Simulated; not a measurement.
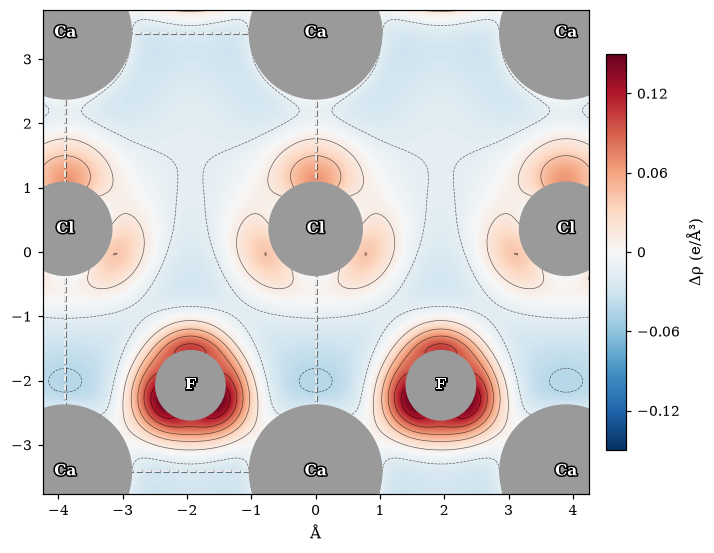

Figure. CaClF. Bonding charge density, ρ(crystal) − Σ ρ(neutral atoms): a map on the (100) plane of the conventional cell, with grey discs over the atomic cores. Cores are masked to 1.0 Å (Ca), 0.7 Å (Cl) and 0.6 Å (F).

Space group P4/nmm; the calculation finds a residual pressure of about −2 GPa at this fixed cell.

These are results of an electronic-structure code, DFT PBEsol, scalar-relativistic, plane waves, PAW, not measurements.

In a PAW calculation such maps are meaningful between the atoms, not at the nuclei.

Describe the bonding charge.

Ca–F (2.36 Å): Δρ is +0.014 e/Å³ at the midpoint (close to a masked core, so read it with care).
- Ca–Cl (2.96 Å): Δρ is about zero at the midpoint, so little or no bond charge builds up halfway.
- Over the whole cell, outside the masked cores, the largest gain lies at the edge of the masked core of F, and the largest loss, 0.04 e/Å³, lies 1.3 Å from a calcium nucleus and 1.9 Å from a fluorine one.
- In all about 0.17 e an atom is rearranged against the free atoms.
- Bader charges: Ca +1.62, Cl −0.79 and F −0.83 e.

Timing: the run behind this (6 atoms in its input) needed 24 s of wall time on 2 threads of Arm Neoverse N1, with a peak memory of 0.39 GiB. The command was `dft run input.yaml --threads 2 --pin off --max-ram 4096MiB --backend cpu --events-out ev --progress --plain --runs-dir out`. The host was shared, and the program was a development build.
